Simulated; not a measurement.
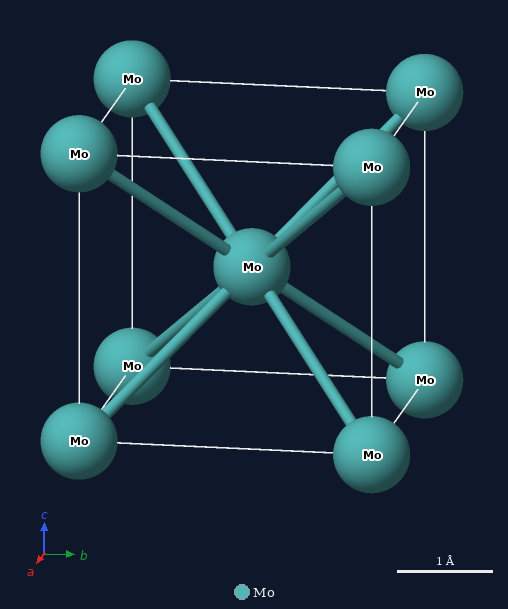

The starting point is solid Mo (set up in Im-3m). A ball-and-stick model of the cell of the calculation, seen slightly off an axis.

All numbers below come from DFT PBEsol, scalar-relativistic, plane waves, PAW. Set-up: plane-wave cutoff 420 eV; k-point mesh 14 × 14 × 14; occupations gaussian; smearing width 0.1 eV; no spin polarisation.

The variant: Uniaxial strain along c, −6.0 %, is applied. The a and b axes and the atoms are relaxed.

Question: What is the effect?

Answer: The energy rises by 73.8 meV per atom. Pressure: 0.2 GPa before, 8.9 GPa after. The principal stresses (compression positive) are 26.8 GPa along c and none across it. Both are metals. The drawn cell changes as follows: a = b 3.129 → 3.184 Å (+1.8 %), c 3.129 → 2.942 Å (−6.0 %); the volume changes by −2.7 %. The atoms keep their places relative to the cell (all moves are under 0.005 Å). Near-neighbour distances before and after: Mo–Mo 3.129 → 2.942 Å, Mo–Mo 2.710 → 2.689 Å. The space group (tolerance 0.01 Å) goes from Im-3m (No. 229) to I4/mmm (No. 139).

Drawn alike, the variant:

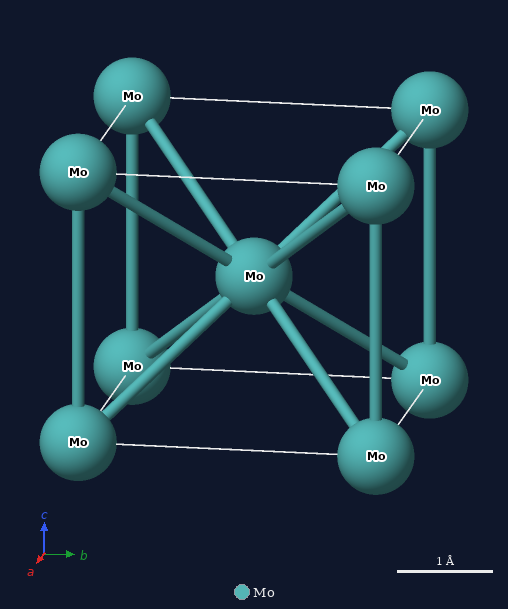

Wall times with 2 atoms in the input, where recorded: PBEsol single point, 5.4 s; PBEsol cell relaxation, 70 s. They ran on one thread (processor not recorded). This isn't a like-for-like benchmark. The program was a development build.
